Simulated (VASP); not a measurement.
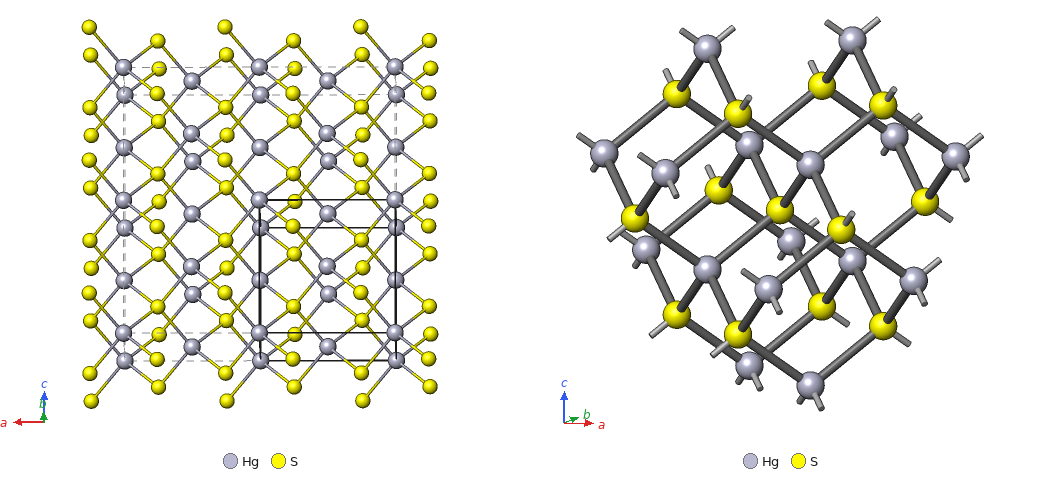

Left: the structure. Right: its underlying net. Nodes are coloured by element. Short stubs are edges that leave the cut-out.

HgS (space group F-43m, No. 216): the geometry relaxed with VASP 6.6.1, VASP Kohn-Sham DFT of a periodic cell, LDA, VASP PAW LDA potentials, recommended.

Bonds are taken as Hg–S below 2.8 Å; no other contact counts. Atoms with one bond or none are removed and atoms with two bonds are replaced by edges, until no such atom is left.

The result is a uninodal 4-connected, three-periodic net: Hg and S are 4-connected nodes. It is the dia net, known from diamond, zinc blende and cristobalite. It is a single net, without interpenetration.

```tsv
node	links	point symbol	coordination sequence
Hg and S	4	6^6	4 12 24 42
```

The LDA cell relaxation behind this (2 atoms in its input) took 37 s on one MPI rank of Intel Xeon Platinum 8259CL (Skylake/Cascade Lake). Command: `mpirun -np 1 vasp_std > vasp.out`. The host was shared with other jobs, which can slow a run.
